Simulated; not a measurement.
Bi2O3

Input

```
crystal:
  lattice:
    - [3.91345, 0.0, 0.0]
    - [0.0, 3.91345, 0.0]
    - [0.0, 0.0, 5.84264]
  atoms:
    - { symbol: Bi, position: [0.5, 0.0, 0.22252] }
    - { symbol: Bi, position: [0.0, 0.5, 0.77748] }
    - { symbol: O, position: [0.0, 0.0, 0.0] }
    - { symbol: O, position: [0.0, 0.0, 0.5] }
    - { symbol: O, position: [0.5, 0.5, 0.0] }
kpoints:
  mp_grid:
    grid: [5, 5, 3]
hamiltonian:
  xc: pbesol
  pseudopotentials:
    kind: paw
scf:
  occupations:
    method: fixed
output:
  write_density: true
  write_potential: true
  volumetric_format: [xsf, npy]
  eigenvalues: true
```

Launched as:

```sh
python bi2o3.py
```

Below, planes, directions and counts refer to the conventional cell (a = 3.91 Å, b = 3.91 Å, c = 5.84 Å, α = 90.00°, β = 90.00°, γ = 90.00°).

Space group P-4m2; a structure from a database of computed crystals, not necessarily the ambient phase.

Level of theory: DFT PBEsol, plane waves, PAW.

**Predict the valence pseudo-density between the atoms.**

Bi–O (2.35 Å): the density is about 0.46 e/Å³ at the midpoint.

**Does the calculation give a band gap?**

It is gapped, with a Kohn–Sham gap of 0.53 eV on the k-point mesh (the band edges may lie off the mesh, which would make the gap smaller).

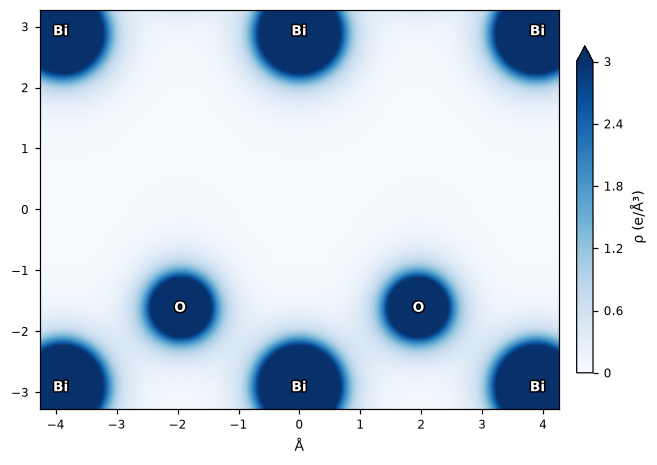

Computed valence pseudo-density on the (010) plane of the conventional cell. 

The density is the valence pseudo-density of a PAW calculation; it isn't the true density close to the nuclei.

A run of the calculation behind this (5 atoms in its input) took 1.6 s of wall time on one thread of Intel Xeon 6975P-C (Granite Rapids). The host was shared with other jobs. The program was a development build.
